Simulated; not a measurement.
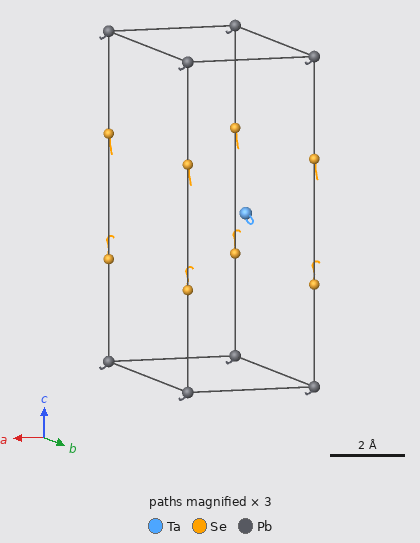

Molecular dynamics of a 4-atom cell of TaPbSe2 (set up in P-6m2), 80 fs long. Lines trace each atom's path, in the colour of its element; spheres stand at the starting positions. The excursions are magnified 3 times. Seen from a free direction in the simulation cell.

Computed with DFT, PAW plane waves, PBE. Set-up: plane-wave cutoff 420 eV; k-point mesh 5 × 5 × 2; Gaussian smearing 0.1 eV; Langevin thermostat (NVT); set temperature 600 K; time step 2 fs.

Input
```yaml
crystal:
  lattice:
    - [3.46266107, 6.2e-07, 0.0]
    - [-1.73133, 2.99875276, 0.0]
    - [0.0, 0.0, 9.41159]
  atoms:
    - { symbol: Ta, position: [0.3333, 0.6667, 0.5] }
    - { symbol: Se, position: [0.0, 0.0, 0.31] }
    - { symbol: Se, position: [0.0, 0.0, 0.69] }
    - { symbol: Pb, position: [0.0, 0.0, 0.0] }
kpoints:
  mp_grid: { grid: [5, 5, 2] }
magnetization:
  spin_polarized: false
scf:
  occupations: { method: gaussian, width: 0.1 }
hamiltonian:
  pseudopotentials: { kind: paw }
  xc: pbe
basis:
  ecutwfc: 420
md:
  timestep: 2.0
  n_steps: 40
  ensemble: nvt_langevin
  temperature: 600.0
  initial_velocities: maxwell_boltzmann
  seed: 696593
```

Run as
```bash
dft run input.yaml --threads 2 --pin off --max-ram 2560MiB --backend cpu --events-out ev --progress --plain --runs-dir out
```

> Describe the motion.

Root-mean-square distances from the starting positions over the second half, with the common drift of all atoms taken out: Se 0.18 Å, Pb 0.12 Å, Ta 0.08 Å. The run lasts only 80 fs, too short to tell vibration from diffusion.

The run took about 4 core-minutes on a shared host.
